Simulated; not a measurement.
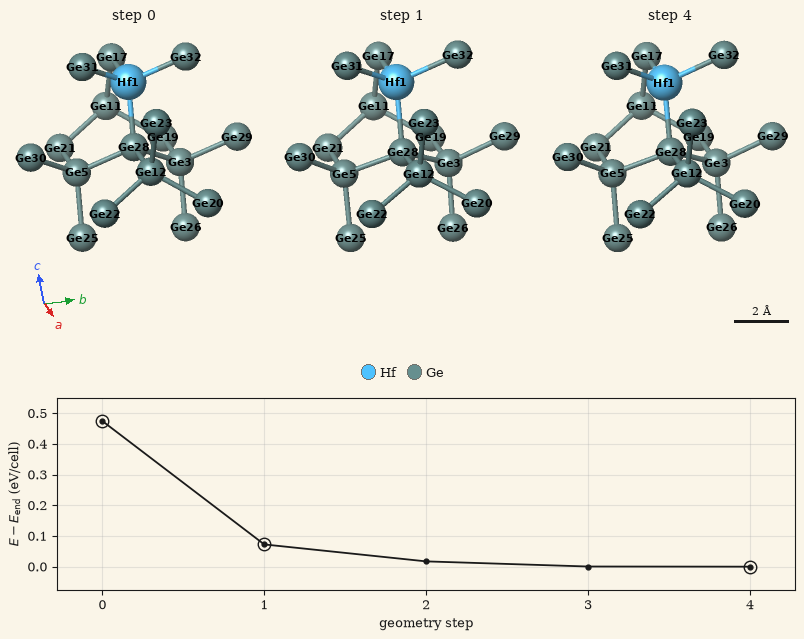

Frames of a relaxation of a defect cell of composition HfGe31, marked on the history of the run. A ball-and-stick model of the atoms within 4.2 Å of the atom that moves most (axes of the conventional cell (2 times the calculation's cell) (origin shifted)), seen from a free direction. Lengths and directions refer to the drawn axes.

Case: Hf on a Ge site (f), charge +0, atoms relaxed at the host's cell.

Level of theory: DFT PBEsol, scalar-relativistic, plane waves, PAW. Set-up: plane-wave cutoff 420 eV; k-point mesh 3 × 3 × 3; occupations gaussian; smearing width 0.1 eV; no spin polarisation; atoms relaxed in a fixed cell; force threshold 0.025 eV/Å; at most 45 steps.

**What happens along the run?**

The energy falls by 0.475 eV per cell of the calculation in 4 geometry steps. Largest force component: 1.7 eV/Å at the start, 0.0057 eV/Å at the end. The atom that moves furthest is Ge28 (0.17 Å roughly along [−1 0 −3]). Largest moves by element: Ge 0.17 Å, Hf 0.03 Å. The lattice vectors keep their values. Some distances before and after: Hf1–Ge28 2.452 → 2.597 Å, Hf1–Ge31 2.452 → 2.594 Å, Hf1–Ge17 2.468 → 2.584 Å, Ge12–Ge28 2.468 → 2.444 Å. Bond angles that change, for instance: Hf1–Ge28–Ge3 109.2° → 105.5°, Ge3–Ge28–Ge12 109.8° → 113.1°, Ge26–Ge3–Ge28 109.2° → 106.4°. The run took 7.8 min on 4 threads of Arm Neoverse V2 (shared host), peak memory 4.4 GiB. From step 0 to 1: Ge28 moves most (0.19 Å), energy −0.402 eV per cell of the calculation. From step 1 to 4: Ge atoms move most (0.07 Å), energy −72.5 meV per cell of the calculation.

```json
{"step": "0", "E − E(0), meV/atom": "0.00", "largest force component, eV/Å": "1.6736"}
{"step": "1", "E − E(0), meV/atom": "-12.57", "largest force component, eV/Å": "0.4925"}
{"step": "2", "E − E(0), meV/atom": "-14.29", "largest force component, eV/Å": "0.4591"}
{"step": "3", "E − E(0), meV/atom": "-14.82", "largest force component, eV/Å": "0.0644"}
{"step": "4", "E − E(0), meV/atom": "-14.83", "largest force component, eV/Å": "0.0057"}
```
